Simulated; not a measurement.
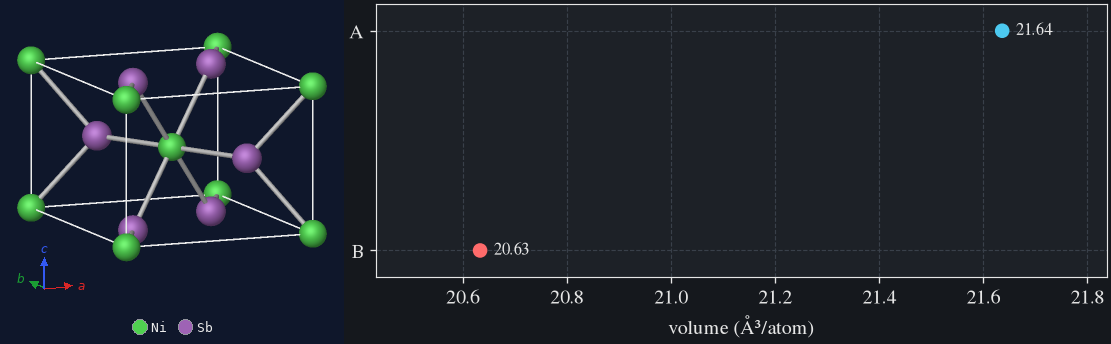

The picture above shows the volume by functional for NiSb₂, space group Pnnm (No. 58). The labels are replaced by letters. In alphabetical order the cases are: PBE; PBEsol. The conventional cell is drawn beside the plot.

Starting cell:
```
CELL_PARAMETERS angstrom
5.18230 0.00000 0.00000
0.00000 6.31680 0.00000
0.00000 0.00000 3.84030
ATOMIC_POSITIONS crystal
Ni 0.00000 0.00000 0.00000
Ni 0.50000 0.50000 0.50000
Sb 0.21890 0.35930 0.00000
Sb 0.78110 0.64070 0.00000
Sb 0.71890 0.14070 0.50000
Sb 0.28110 0.85930 0.50000
```

Computed with an electronic-structure code: volume and cell lengths of one structure relaxed by several density functionals; plane waves with PAW datasets, Γ-centred k mesh. All runs: no spin polarisation.

occupations Gaussian; smearing width 0.1 eV.

The space group named is that of the starting cell.

> Which letter stands for which functional?

A: PBE (21.6 Å³/atom); B: PBEsol (20.6 Å³/atom).

Note: no spin polarisation, a magnetic state may lie lower.

Wall-clock times with 6 atoms in the input, where recorded: PBEsol cell relaxation, 5.2 min; PBE cell relaxation, 5.4 min. They ran on one thread (processor not recorded). Each time covers all that its run computed. The program was a development build.
